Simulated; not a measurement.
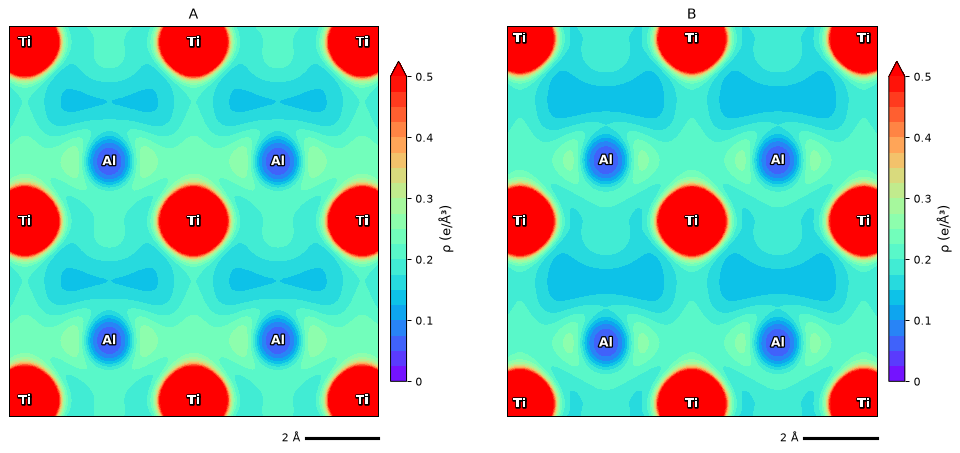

TiAl. The valence charge density (pseudo) of two cells that differ in size, on the (110) plane of each (indices in the axes of the calculation cell), at one length scale and on one colour scale; one has 16.7 and the other 17.7 Å³ an atom.

Space group P-6m2; a cell that goes back to a database of computed crystals (as listed there, or changed since), not necessarily the ambient phase.

These are results of an electronic-structure code, Kohn-Sham DFT of a periodic cell, PBE0, built-in PAW, not measurements.

In a PAW calculation such maps are meaningful between the atoms, not at the nuclei.

The larger cell:

```yaml
crystal:
  lattice:
    - [2.92350, 0.00000, 0.00000]
    - [-1.46175, 2.53182, 0.00000]
    - [0.00000, 0.00000, 4.76983]
  atoms:
    - { symbol: Ti, position: [0.00000, 0.00000, 0.00000] }
    - { symbol: Al, position: [0.33333, 0.66667, 0.50000] }
```

The smaller cell: a = 2.867 Å, b = 2.867 Å, c = 4.678 Å, α = 90.00°, β = 90.00°, γ = 120.00°.

Which panel shows the smaller cell, and what does the compression change?

Answer. Panel A is the smaller cell, by 6 % in volume. From the larger cell to the smaller, the shortest Ti–Al contact goes from 2.92 to 2.87 Å, and the density at its midpoint from 0.19 to 0.21 e/Å³; the pressure goes from −7 to −1.7 GPa.

Cost: of two timed runs behind this (PBE0 single point; inputs of 2 atoms), the shorter took 23 s of wall time and the longer 29 s, on 2 threads of Arm Neoverse V1. Launch command: `dft run input.yaml --threads 2 --pin off --max-ram 5632MiB --backend cpu --events-out ev --progress --plain --runs-dir out`. The hosts were shared, and the program was a development build.
